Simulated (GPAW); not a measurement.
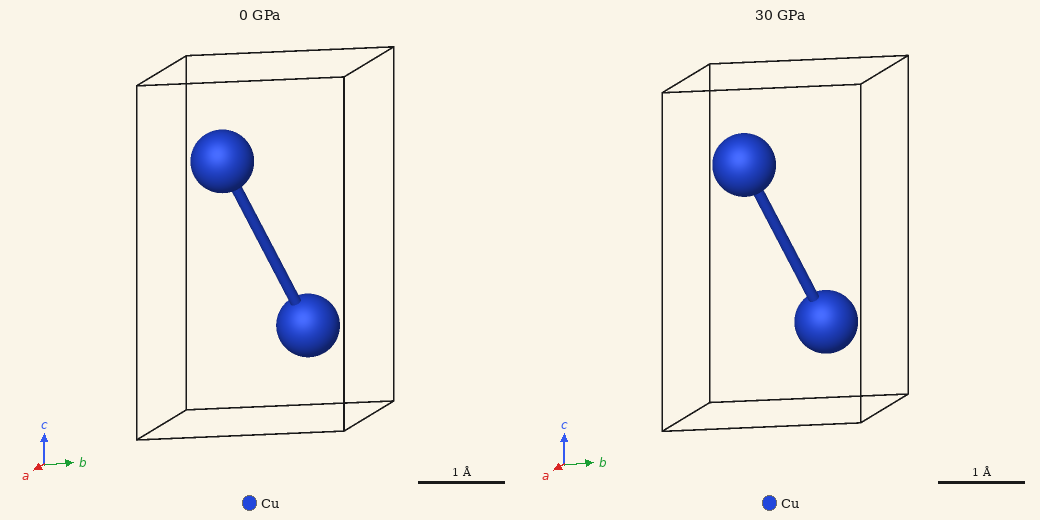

Cu, hexagonal close-packed (Mg type), space group P6₃/mmc (No. 194), relaxed (cell and atoms) under a series of hydrostatic pressures; the conventional cell is drawn at the lowest and the highest, to one scale (sticks follow a distance rule). The start was a structure listed in the Materials Project. This isn't the form of Cu at room conditions, which is fcc.

Alike in all runs: GPAW 26.7.0; functional PBEsol; potentials PAW data sets generated in the run's folder for this functional; cutoff 600 eV; k mesh 9 × 9 × 5 on the run's cell of 2 atoms; occupations fermi-dirac, width 0.05 eV; no spin polarisation; no spin-orbit coupling.

| pressure (GPa) | volume (Å³/atom) | a (Å) | c (Å) |
| --- | --- | --- | --- |
| -0.2 | 11.471 | 2.522 | 4.166 |
| 2.0 | ? | ? | ? |
| 4.9 | 11.140 | 2.498 | 4.124 |
| 9.9 | 10.865 | 2.477 | 4.091 |
| 20.0 | 10.407 | 2.441 | 4.032 |
| 30.1 | 10.040 | 2.413 | 3.983 |

**What equation of state do the given rows imply, and what volume does it predict for the missing row?**

The fit gives V0 = 11.46 Å³/atom, B0 = 164 GPa and B0′ = 5.0, which puts the volume at 2.0 GPa at 11.32 Å³/atom. The run gave volume 11.321 Å³/atom; a 2.510 Å; c 4.148 Å.

**Which axis yields most up to 30 GPa?**

The axes shrink nearly alike: a −4.3 %, c −4.4 %, against −12.5 % in volume.

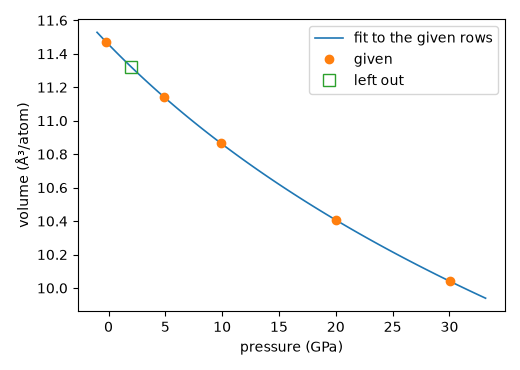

Volume against pressure, with the fit. The structure was kept in its own symmetry, so a change to another phase within this range wouldn't be seen.

Caveat: the grids may change between steps.

Cost: 6 timed runs behind this (PBEsol cell relaxation; inputs of 2 atoms) took 83 s to 2.9 min of wall time each (median 2.1 min), on one thread of Intel Xeon Platinum 8175M (Skylake/Cascade Lake). The hosts were shared, so the times are rough.
